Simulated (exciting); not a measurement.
System: Te2Pt.

```yaml
crystal:
  lattice:
    - [4.01000, 0.00000, 0.00000]
    - [-2.00500, 3.47276, 0.00000]
    - [0.00000, 0.00000, 5.20100]
  atoms:
    - { symbol: Pt, position: [0.00000, 0.00000, 0.00000] }
    - { symbol: Te, position: [0.66667, 0.33333, 0.75000] }
    - { symbol: Te, position: [0.33333, 0.66667, 0.25000] }
```

Space group P-3m1.

Level of theory: Kohn-Sham DFT of a periodic cell, PBE, all-electron LAPW+lo, shipped species files in exciting sodium.

### What can the converged electron density and electron localisation function tell about the bonding?

Te–Pt (2.66 Å): ρ is about 0.52 e/Å³ halfway; the ELF peaks at about 0.60 in the valence shell of Te, 1.2 Å from its nucleus, and is about 0.50 at the midpoint.

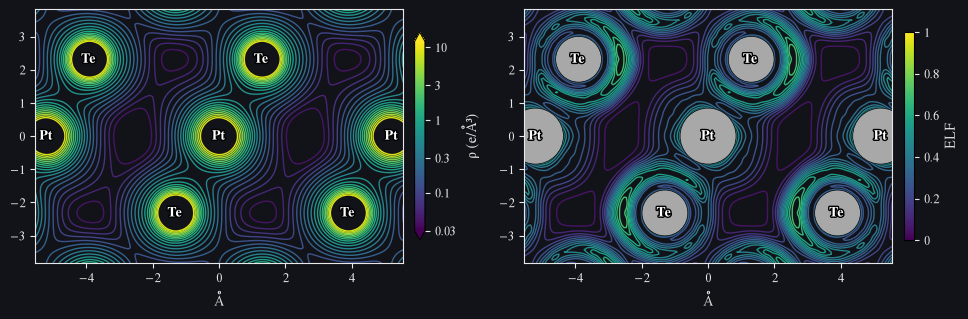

Computed electron density and electron localisation function on the (110) plane of the conventional cell, in this order. Grey discs cover the atomic cores in the ELF map. 

The calculation treats all electrons.

Timing: the PBE band structure behind this (3 atoms in its input) took 6 min of wall time on one thread of Intel Xeon Platinum 8375C (Ice Lake). Command: `OMP_NUM_THREADS=1 exciting_smp`. The host was shared with other jobs.
